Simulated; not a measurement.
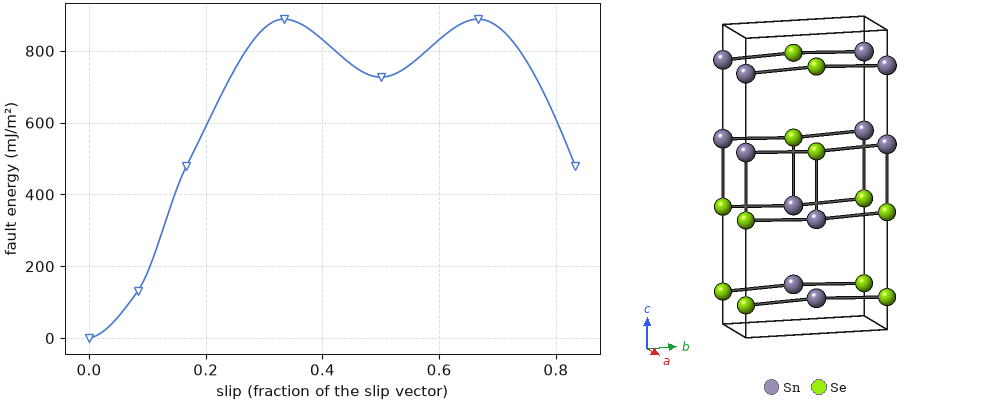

The figure shows the fault energy against slip for SnSe, space group Cmmm (No. 65). The cell is drawn beside the plot.

Structure:
```xyz
8
Lattice="0.0000 0.0000 -3.0007 -5.7746 0.0000 0.0000 0.0000 11.9067 0.0000" Properties=species:S:1:pos:R:3 pbc="T T T"
Sn   -2.8873    1.4089   -0.0003
Sn   -2.8873    4.5445   -0.0003
Sn    0.0000    7.3622   -3.0004
Sn    0.0000   10.4978   -3.0004
Se   -2.8873   10.6166   -0.0001
Se   -2.8873    7.2434   -0.0001
Se    0.0000    4.6632   -3.0006
Se    0.0000    1.2901   -3.0006
```

Computed with an electronic-structure code: rigid slide of a crystal across a plane by tilting cell vector c, one fault a cell, unrelaxed, by plane-wave density functional theory with PAW datasets, free energies less that of the undisturbed cell; scalar-relativistic. Level: PBEsol, no spin polarisation.

```json
{"setting": "wave cutoff", "value": "420 eV"}
{"setting": "k mesh", "value": "13×7×4"}
{"setting": "occupations", "value": "Gaussian"}
{"setting": "smearing width", "value": "0.15 eV"}
{"setting": "k shift", "value": "(0, 0, 0) (mesh steps)"}
{"setting": "start", "value": "relaxed"}
{"setting": "height of the cut", "value": "0 (fraction of cell vector c)"}
{"setting": "slip vector", "value": "(0, 1) (multiples of cell vectors a and b)"}
```

The points at slip 0.6667 and 0.8333 follow from computed ones by symmetry.

> How high is the barrier to slip, and is there a metastable fault?

The highest fault energy among the points, a lower bound to the barrier to rigid slip along this vector, is 888 mJ/m² at slip 0.333; a local minimum of 727 mJ/m² at slip 0.5 lies on this line, which needn't make it a metastable fault.

Run times: 5 of the runs behind this (PBEsol single point; inputs of 8 atoms) needed 27 to 59 s of wall time each (median 56 s), on 2 threads of Arm Neoverse V2. Launch command: `dft run input.yaml --threads 2 --pin off --max-ram 5120MiB --backend cpu --events-out ev --progress --plain --runs-dir out`. The hosts were shared, so the times are rough. The program was a development build.
